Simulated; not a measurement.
TiAl₂: several calculations on one system

### Relaxation

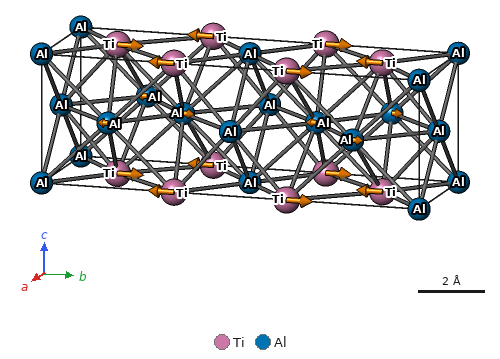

A relaxation of solid TiAl2 (set up in Cmmm) (coarse preliminary run). The starting structure is drawn; orange arrows show the displacements (the part carried along by the change of the cell is left out), 10 times their true length.

The picture is a ball-and-stick view of the conventional cell (2 times the calculation's cell), seen slightly off an axis. Lengths and directions refer to the drawn axes.

Level of theory: DFT PBE, scalar-relativistic, plane waves, PAW. Settings: plane-wave cutoff 420 eV; k-point mesh 6 × 6 × 6; occupations gaussian; smearing width 0.1 eV; no spin polarisation; cell and atoms relaxed; force threshold 0.05 eV/Å; at most 80 steps.

Question: Atoms of which element are displaced furthest, and by how much?

Answer: Titanium: up to 0.086 Å, against 0.036 Å for aluminium.

Question: What happened in the run?

Answer: After 3 accepted moves (4 points after the start) the energy has fallen by 89.1 meV per cell of the calculation. Largest force component: 0.87 eV/Å at the start, 0.023 eV/Å at the end. The pressure goes from −0.03 to 0.00 GPa. At 1 point the geometry stayed and the basis and grid were re-selected for the new cell (energy shift of 0.2 meV per cell of the calculation at most each time). The largest moves relative to the cell, 0.086 Å, are those of Ti atoms. Largest moves by element: Ti 0.086 Å, Al 0.036 Å. Cell: a 3.959 → 3.930 Å (−0.7 %), b 12.094 → 12.153 Å (+0.5 %), c 4.032 → 4.011 Å (−0.5 %). Volume −0.7 %. Near-neighbour distances that change, for instance: Ti–Ti 3.144 → 3.012 Å, Al–Ti 2.704 → 2.761 Å, Al–Ti 2.677 → 2.731 Å, Al–Al 2.669 → 2.713 Å. The space group stays Cmmm (No. 65). Cost: 30 s on 2 threads of Intel(R) Xeon(R) Platinum 8259CL CPU @ 2.50GHz (Skylake/Cascade Lake) (shared host), peak memory 0.51 GiB.

### Relaxation

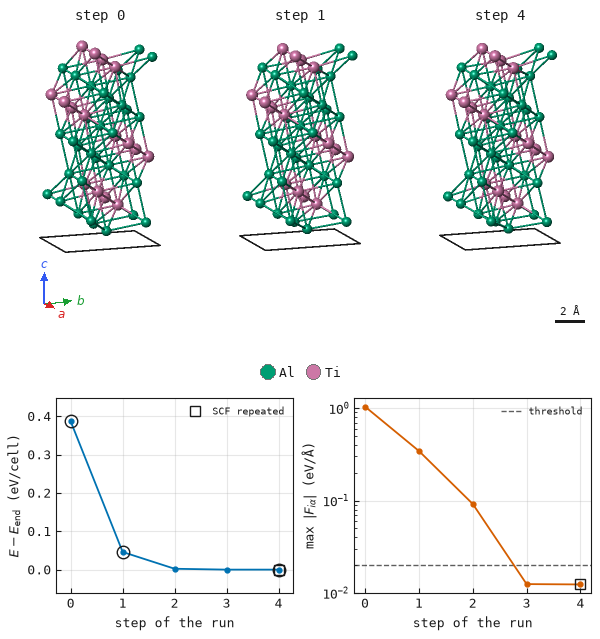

Frames of a relaxation of a slab of composition TiAl2 (cut from the Cmmm phase), marked on the history of the run. The picture is a ball-and-stick view of the 2 × 1 repeat of the cell, outlined in the plane, without the vacuum (origin shifted), seen slightly off an axis.

Case: (0 2 1) slab, atoms relaxed. The slab is the (0 2 1) face of TiAl2.

All numbers below come from DFT PBE, scalar-relativistic, plane waves, PAW. (plane-wave cutoff 420 eV; k-point mesh 9 × 5 × 1; occupations gaussian; smearing width 0.1 eV; no spin polarisation; dipole correction; atoms relaxed in a fixed cell; force threshold 0.02 eV/Å; at most 60 steps)

What happens along the run?

Answer. The atom that moves furthest relative to the layer's centre is an Al atom (0.22 Å at 44° to the normal (+c side)). By element the largest moves are Al 0.22 Å, Ti 0.18 Å. The cell doesn't change. Some distances before and after: Al–Ti 2.887 → 2.739 Å, Al–Ti 2.758 → 2.906 Å, Ti–Ti 3.014 → 2.891 Å, Al–Al 2.808 → 2.690 Å. Bond angles that change, for instance: Al–Ti–Al 89.5° → 95.6°, Al–Ti–Ti 113.6° → 119.7°, Al–Al–Al 119.9° → 125.3°. Over 3 accepted moves (4 points after the start) the energy falls by 0.386 eV per cell of the calculation. Largest force component: 1 eV/Å at the start, 0.012 eV/Å at the end. 1 step only repeated the SCF at the same geometry. Energy changes below include the shifts from bases selected anew. From step 0 to 1: a Ti atom moves most (0.19 Å), energy −0.340 eV per cell of the calculation. From step 1 to 4: an Al atom moves most (0.10 Å), energy −45.9 meV per cell of the calculation.

| step | E − E(0), meV/atom | largest force component, eV/Å | note |
| --- | --- | --- | --- |
| 0 | 0.00 | 1.0394 |  |
| 1 | -14.18 | 0.3444 |  |
| 2 | -16.00 | 0.0919 |  |
| 3 | -16.10 | 0.0125 |  |
| 4 | -16.10 | 0.0124 | same geometry, SCF repeated |

### A change

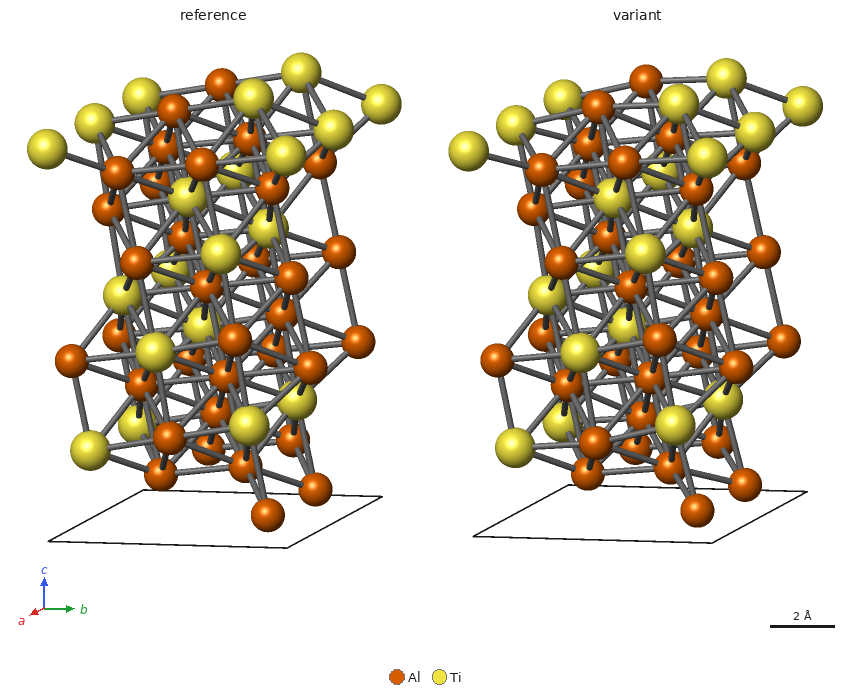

Left: a (0 2 1) slab of TiAl$_{2}$ as cut from the relaxed bulk. Right: the same structure after one change, at the same scale. The picture is a ball-and-stick view of the 2 × 1 repeat of the cell, outlined in the plane, without the vacuum, seen slightly off an axis.

Theory: DFT PBE, scalar-relativistic, plane waves, PAW. Set-up: plane-wave cutoff 420 eV; occupations gaussian; smearing width 0.1 eV; no spin polarisation. The k-mesh is chosen for each cell (9×5×10, 9×5×1).

The atoms of the slab are relaxed at the bulk's in-plane cell.

How do the computed properties respond?

The surface energy (mean of the two faces) falls from 2.10 to 1.99 J/m². The top spacing, between the Ti and Al planes, goes from 0.63 to 0.33 Å (−46.9 %), the bottom one (Al to Al) from 0.52 to 0.39 Å (−25.1 %). The cell stays as it was. An Al atom moves most relative to the layer's centre: 0.22 Å at 44° to the normal (+c side). By element the largest moves are Al 0.22 Å, Ti 0.18 Å. Among the bonded contacts that change: Al–Ti 2.758 → 2.699 to 2.909 Å, Al–Ti 2.887 → 2.739 to 2.944 Å, Ti–Ti 3.014 → 2.891 to 3.021 Å, Al–Al 2.808 → 2.690 to 2.861 Å.
